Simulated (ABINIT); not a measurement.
System: KMgF₃, space group Pm-3m (No. 221).

Input of the run:
```
# Datasets
ndtset 3

# Pseudopotentials
pp_dirpath "./"
pseudos "K.upf, Mg.upf, F.upf"

# Structure
acell 3.9859 3.9859 3.9859 Angstrom
rprim
     1.0000000000     0.0000000000     0.0000000000
     0.0000000000     1.0000000000     0.0000000000
     0.0000000000     0.0000000000     1.0000000000
ntypat 3
znucl 19 12 9
natom 5
typat 1 2 3 3 3
xred
            1/2            1/2            1/2
            0.0            0.0            0.0
            0.0            0.0            1/2
            0.0            1/2            0.0
            1/2            0.0            0.0

# Plane-wave basis
ecut 40.0

# k points
ngkpt 4 4 4
nshiftk 1
shiftk 0.5 0.5 0.5

# Exchange and correlation
ixc 7

# Bands and occupations
nband 20
occopt 1

# SCF cycle
nstep 80
diemac 6.0

# Output
prteig 0
prtebands 0
prtwf 0
prtden 0
prtpot 0

# Dataset 1: ground state
kptopt1 1
tolvrs1 1.0e-15
prtwf1 1

# Dataset 2: derivatives of the wave functions by k
iscf2 -3
rfelfd2 2
rfdir2 1 1 1
getwfk2 1
kptopt2 2
nqpt2 1
qpt2 0.0 0.0 0.0
tolwfr2 1.0e-18
prtwf2 1

# Dataset 3: response at q = 0 to electric field
rfelfd3 3
rfdir3 1 1 1
getwfk3 1
getddk3 2
kptopt3 2
nqpt3 1
qpt3 0.0 0.0 0.0
tolvrs3 1.0e-8
```

Run as:
```bash
abinit run.abi > log 2>&1
mrgddb < mrgddb.in > mrgddb.log 2>&1
anaddb anaddb.abi > anaddb.log 2>&1
```

Calculation (ABINIT 10.8.3): Born effective charges by linear response at the zone centre, in units of the proton charge, Cartesian axes of the given cell; plane-wave DFT, no spin polarisation. Level: LDA.

| setting | value |
| --- | --- |
| k mesh | 4×4×4 |
| occupations | fixed |
| potentials | PseudoDojo NC SR LDA v0.4.1 standard |
| wave cutoff | 1088 eV |
| program settings | cutoff over hint 0.95 |

Describe the result: the mean Born effective charge of each atom. The cases: K; Mg; F 1; F 2; F 3.

The largest in size is that of Mg, 2.01 e, and the charges add up to 0.00 e. F 1, F 2 and F 3 are equally anisotropic; for F 1: its diagonal components run from −1.28 to −0.96 e. The Born charge xx, in e, is 1.188 for K, 2.007 for Mg, −0.959 for F 1, −0.959 for F 2 and −1.278 for F 3. The Born charge zz, in e, is 1.188 for K, 2.007 for Mg, −1.278 for F 1, −0.959 for F 2 and −0.959 for F 3.

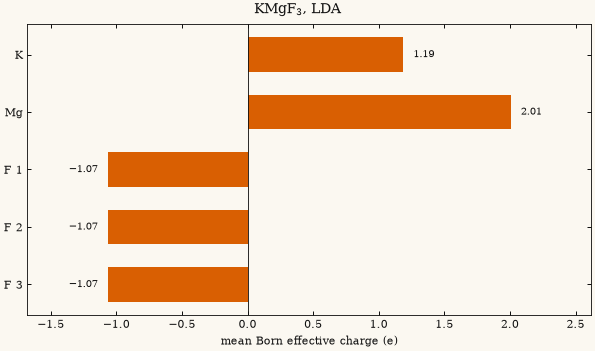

Caveats: cell stressed by over 3 GPa; shifted mesh, misses the zone centre.

Timing: the ABINIT run behind this (5 atoms in its input) took 4.4 min on one thread of Intel Xeon 6975P-C (Granite Rapids). The host was shared with other jobs, which can slow a run.
